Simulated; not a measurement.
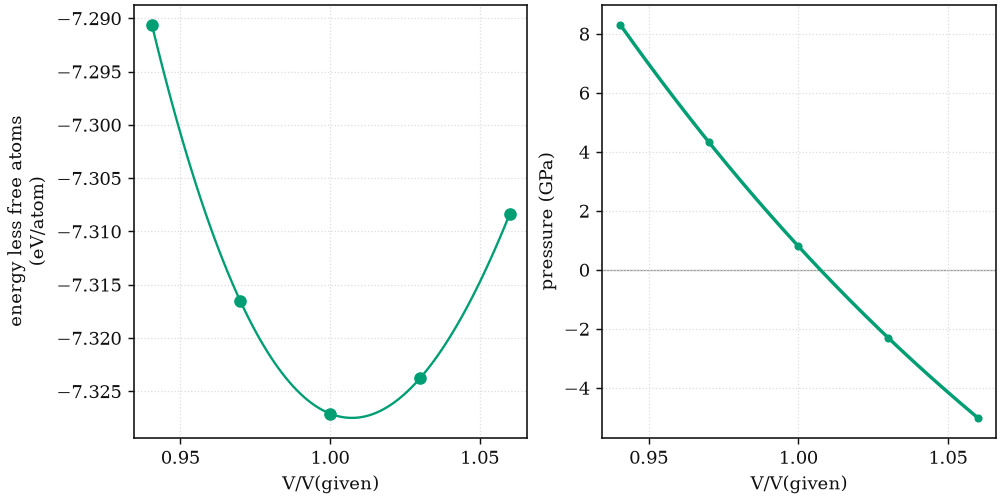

Figure. Energy less free atoms and pressure against V/V(given) for Hf, space group P6_3/mmc (No. 194).

V(given) is 22.38 Å³/atom.

A third-order Birch–Murnaghan fit gives V0 = 22.54 Å³/atom, B0 = 107 GPa and B′ = 3.6. The energy less free atoms is −7.2906 eV/atom at V/V(given) 0.941 and −7.3084 eV/atom at 1.060; the lowest computed point is at V/V(given) 1.000 (−7.3271 eV/atom). The pressure falls from 8.3 GPa at V/V(given) 0.941 to −5.0 GPa at 1.060, and changes sign near 1.008.

Calculation: periodic Kohn-Sham DFT of a crystal at fixed atoms, scaled to the stated factor times the given cell; pressure positive in compression, energy less spherical unpolarised free atoms. Level: PBE.

- method: all-electron LAPW
- relativity: scalar
- k mesh: 13×13×7
- occupations: Fermi–Dirac
- smearing width: 0.05 eV
- basis error target: 0.5 (meV/atom)
- nucleus: Gaussian

Cell as given: a = 3.197 Å, b = 3.197 Å, c = 5.058 Å, α = 90.00°, β = 90.00°, γ = 120.00°; 2 atoms.

Keep in mind: no spin-orbit coupling on heavy atoms; the atomic fractions, and in a volume scan the shape, are frozen while scaling, which makes layered, chain and framework solids too stiff.

One of the inputs:
```
crystal:
  lattice:
    - [3.1966985242, 0.0, 0.0]
    - [-1.5983492621, 2.7684221302, 0.0]
    - [0.0, 0.0, 5.0578]
  atoms:
    - { symbol: Hf, position: [0.3333333333, 0.6666666667, 0.25] }
    - { symbol: Hf, position: [0.6666666667, 0.3333333333, 0.75] }
kpoints:
  mp_grid: { grid: [13, 13, 7] }
  band_path:
    path:
      - [0.0, 0.0, 0.0]
      - [0.5, 0.0, 0.0]
      - [0.3333333333, 0.3333333333, 0.0]
      - [0.0, 0.0, 0.0]
      - [0.0, 0.0, 0.5]
      - [0.5, 0.0, 0.5]
      - [0.3333333333, 0.3333333333, 0.5]
      - [0.0, 0.0, 0.5]
      - [0.5, 0.0, 0.5]
    npoints: 8
scf:
  occupations: { method: fermi_dirac, width: 0.05 }
hamiltonian:
  xc: pbe
  pseudopotentials: { kind: all_electron, lapw: { basis_error: 0.0005 } }
output:
  forces: true
  stress: true
  eigenvalues: true
  populations: true
  dos: { projected: true, de: 0.2, e_range: [-14, 8] }
```

Cost: 5 timed runs behind this (inputs of 2 atoms) took 18 to 24 s of wall time each (median 19 s), on one thread (processor not recorded). The program was a development build.
